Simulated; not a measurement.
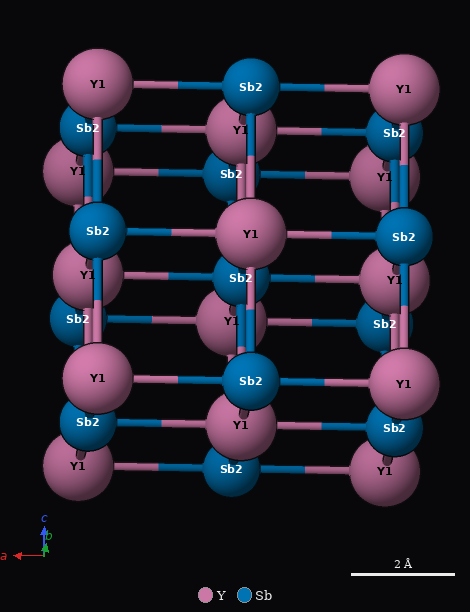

This is a symmetric starting cell of YSb (made from another compound by putting Sb in place of As). Style: ball-and-stick. Shown: the conventional cell (4 times the calculation's cell), from a free direction. Lengths and directions refer to the drawn axes.

Level of theory: DFT PBE, scalar-relativistic, plane waves, PAW. (plane-wave cutoff 420 eV; k-point mesh 12 × 12 × 12; occupations gaussian; smearing width 0.1 eV; no spin polarisation)

The variant: All lengths are scaled by +4.4 % (volume +13.8 %), the atoms keeping their fractional coordinates. No relaxation follows. The starting cell wasn't computed here and needn't be at equilibrium, so the pressure needn't be due to the change alone.

The input:
```yaml
crystal:
  lattice:
    - [0.0, 3.1377652142, 3.1377652142]
    - [3.1377652142, 0.0, 3.1377652142]
    - [3.1377652142, 3.1377652142, 0.0]
  atoms:
    - { symbol: "Y", position: [0.0, 0.0, 0.0] }
    - { symbol: Sb, position: [0.5, 0.5, 0.5] }
basis:
  ecutwfc: 420
kpoints:
  mp_grid: { grid: [12, 12, 12] }
hamiltonian:
  xc: pbe
scf:
  occupations: { method: gaussian, width: 0.1 }
output:
  forces: true
  stress: true
  eigenvalues: true
```

Run as
```bash
dft run input.yaml --threads 1 --pin off --max-ram 1331MiB --backend cpu --events-out ev --progress --plain --runs-dir out
```

What does the calculation give for the changed structure?

The pressure is −1.9 GPa (not all of it need come from the change, since the unchanged cell can be under pressure at this level too). All forces vanish by symmetry. Among the bonded contacts that change: Sb–Y 3.005 → 3.138 Å. The space group stays Fm-3m (No. 225).

The changed structure in the same view:

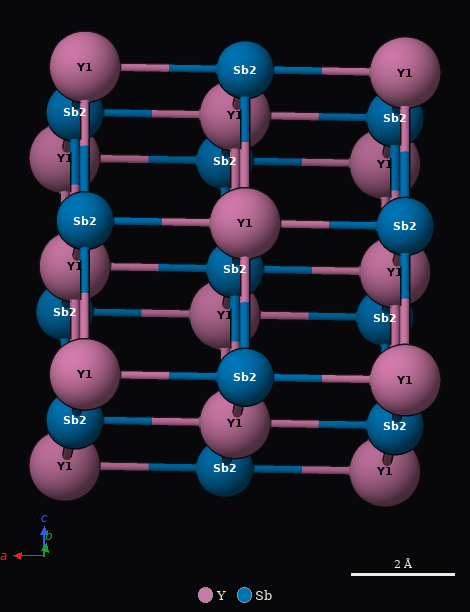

The PBE single point behind this (2 atoms in its input) took 7.6 s on one thread (processor not recorded). The program was a development build.
